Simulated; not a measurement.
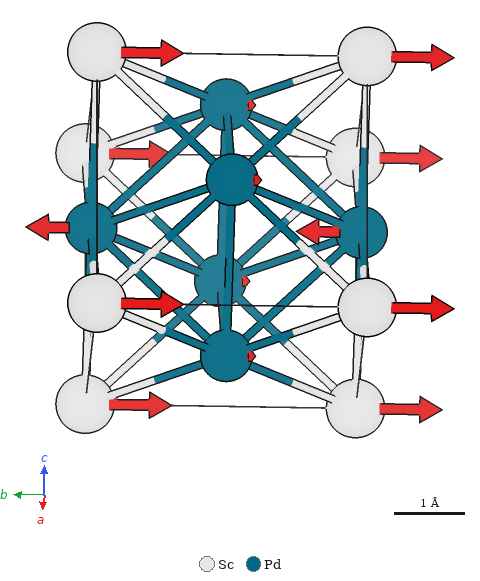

One vibrational mode of crystalline ScPd3 at the zone centre. The red arrows give the relative displacements of the atoms. Style: ball-and-stick. Shown: the cell of the calculation, from a free direction.

Level of theory: DFT LDA, scalar-relativistic, plane waves, PAW.

Input file:
```yaml
crystal:
  lattice:
    - [3.9027291362, 0.0, 0.0]
    - [0.0, 3.9027291362, 0.0]
    - [0.0, 0.0, 3.9027291362]
  atoms:
    - { symbol: Sc, position: [0.0, 0.0, 0.0] }
    - { symbol: Pd, position: [0.0, 0.5, 0.5] }
    - { symbol: Pd, position: [0.5, 0.0, 0.5] }
    - { symbol: Pd, position: [0.5, 0.5, 0.0] }
basis:
  ecutwfc: 420
kpoints:
  mp_grid: { grid: [12, 12, 12] }
hamiltonian:
  xc: lda
scf:
  occupations: { method: fermi_dirac, width: 0.15 }
output:
  eigenvalues: true
phonons:
  method: dfpt
  eigenvectors: true
```

Run as
```bash
dft run input.yaml --threads 1 --pin off --max-ram 3072MiB --backend cpu --events-out ev --progress --plain --runs-dir out
```

The frequencies depend somewhat on the k-mesh and the smearing.

> What mode is this, and where does it lie in the spectrum?

This is the T₁u mode (triply degenerate; one member of the set is drawn) at 173 cm⁻¹, optical level 2 of 3, counted from below, infrared-active by symmetry. All motion is along b; the kinetic energy is shared as Pd 56 %, Sc 44 %. The crystal is a metal, so free carriers screen the infrared response.

A run of the LDA phonon calculation behind this took 6.4 min of wall time on one thread of Arm Neoverse V1, with a peak memory of 2.2 GiB. The host was shared, so the time is rough. The program was a development build.
